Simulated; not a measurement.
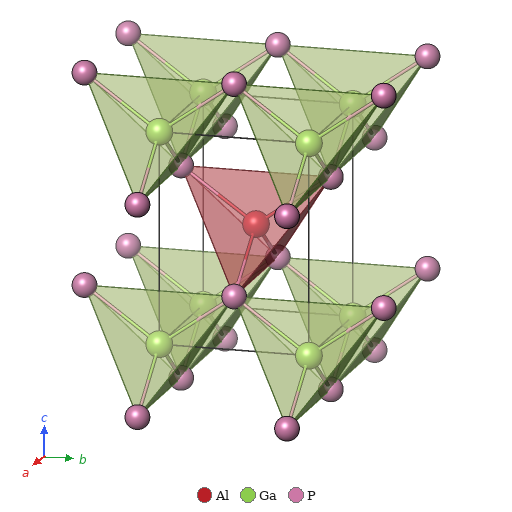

System: interstitial (added H) in AlGaP₂. The picture shows the cell.

Structure:
```
CELL_PARAMETERS angstrom
3.89610 0.00000 0.00000
0.00000 3.89610 0.00000
0.00000 0.00000 5.50200
ATOMIC_POSITIONS crystal
Al 0.50000 0.50000 0.50000
Ga 0.00000 0.00000 0.00000
P 0.00000 0.50000 0.25120
P 0.50000 0.00000 0.74880
```

How it was computed, with an electronic-structure code: charge states of a point defect in a periodic supercell, each relaxed, energies over the elements' standard states with the Fermi level at the host's valence band top, point-charge and potential alignment terms added, no band filling term, levels over that top; plane waves with PAW datasets; energies extrapolated to zero smearing. Level: PBE, allowed.

host atoms in supercell 32; wave cutoff 420 eV; k mesh 2×2×2; occupations Gaussian; smearing width 0.01 eV; k shift (0.5, 0.5, 0.5) (mesh steps); start displacement 0 Å; defect kind interstitial; removed element none; added element H; defect place (0.5, 0.5, 0) (fraction of the host cell vector); host gap 1.632 eV; static dielectric xx yy zz (11.58, 11.58, 11.63).

What does the calculation give for the formation energy of each charge state against the Fermi level?

The stable charge changes at 0.00 eV (+1/0) and 1.30 eV (0/−1) above the valence band top. Of the charges run, the lowest is +1 at the valence band top, 0 at mid-gap and −1 at the conduction band bottom, 1.63 eV higher. With the Fermi level at mid-gap the formation energy is 2.3 eV against the elements' standard states.

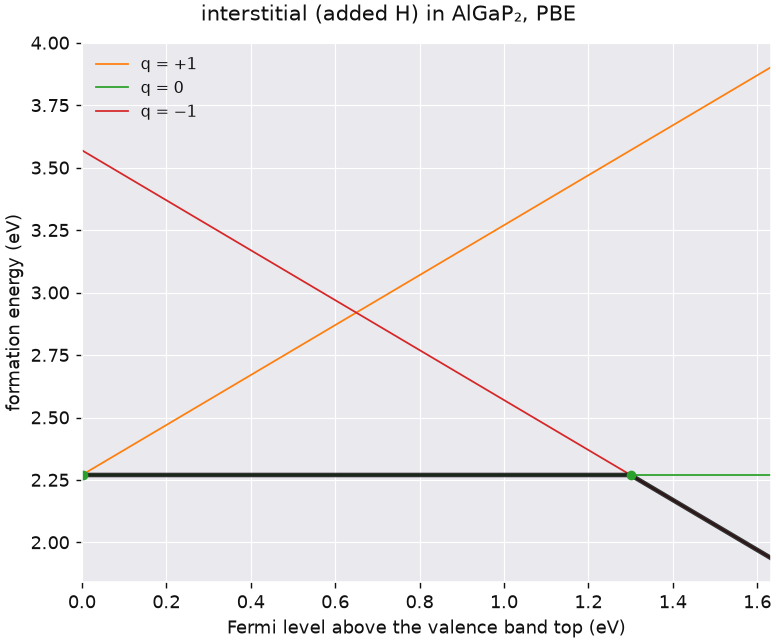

The thick line follows the lowest charge state; the axis spans the host's computed gap.

Keep in mind: a crossing between the sampled k points may be missed; charged cell in a neutralising background; coarse k mesh; potential alignment in doubt; small supercell; symmetry that the supercell leaves at the site kept.

Wall times: PBE single point (32 atoms), 7.1 s; PBE relaxation (3 runs, 33 atoms), 37 to 52 s each. They ran on 4 threads of Arm Neoverse V2. Launch command: `dft run input.yaml --threads 4 --pin off --max-ram 6144MiB --backend cpu --events-out ev --progress --plain --runs-dir out`. Each time covers all that its run computed. The machines were shared, and the program was a development build.
